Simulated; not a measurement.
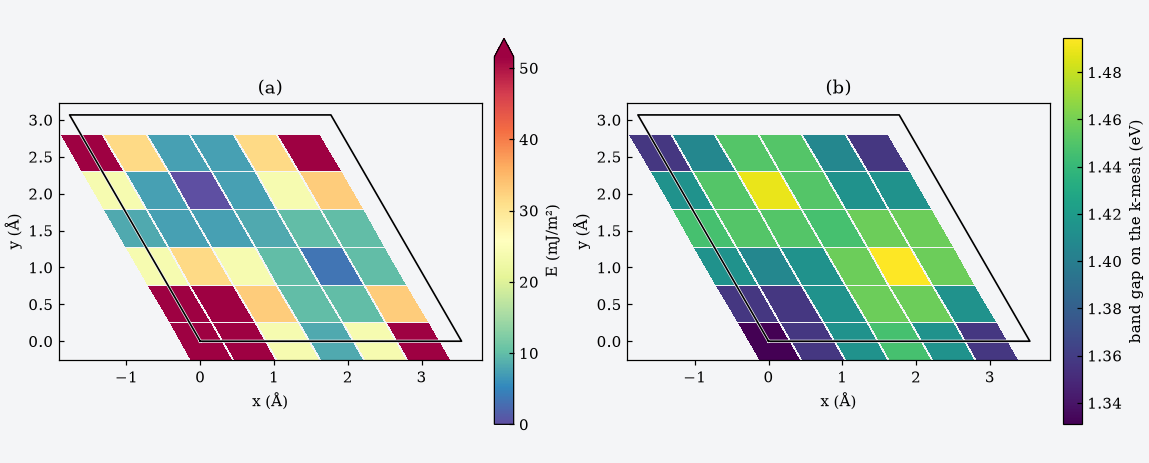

A bilayer of two PtS₂ sheets (1T type) (6 atoms in the cell). The upper layer of a bilayer is slid over the lower one; relaxed at each slide: nothing; the origin of the map has S4 above S3; the distance between the facing planes is held at 3.44 Å. Places are given modulo a cell vector. The map is drawn in real space over the plane of the slide. The scan uses a 6 × 6 grid; 10 points were computed and 26 follow by symmetry. Energies: mJ/m², counted from the lowest grid point. At a held distance the lowest stacking need not be the one that binds best once the distance relaxes. Method: DFT PBE+D3(BJ), scalar-relativistic, plane waves, PAW. Settings: cutoff 420 eV, k-mesh 9×9×1, gaussian smearing 0.05 eV, no spin polarisation.

Panel (a) is the energy; panel (b) is the computed band gap on the k-mesh, in eV.

In the figure: one coloured cell a grid point, the outline of one cell of the plane, one colour for all values above the top of the scale.

Question: How does the band gap on the k-mesh vary over the map, and what is it at the lowest grid point?

Answer: It runs from 1.33 eV at (0/6, 0/6) of the cell vectors to 1.49 eV at (4/6, 2/6) of the cell vectors. At the lowest grid point, (2/6, 4/6) of the cell vectors, it is 1.49 eV.

```
second ↓, first →   0/6   1/6   2/6   3/6   4/6   5/6
              5/6  1.36  1.41  1.45  1.45  1.41  1.36
              4/6  1.41  1.45  1.49  1.45  1.41  1.41
              3/6  1.45  1.45  1.45  1.45  1.46  1.46
              2/6  1.41  1.41  1.41  1.46  1.49  1.46
              1/6  1.36  1.36  1.41  1.46  1.46  1.41
              0/6  1.33  1.36  1.41  1.45  1.41  1.36
```

PAW datasets: the set soft_1.

Timing: the run behind this (6 atoms in its input) took 4.7 min of wall time on one thread of Arm Neoverse V2. Launch command: `dft run input.yaml --threads 1 --pin off --max-ram 3072MiB --backend cpu --events-out ev --progress --plain --runs-dir out`. The host was shared, so the time is rough. The program was a development build.
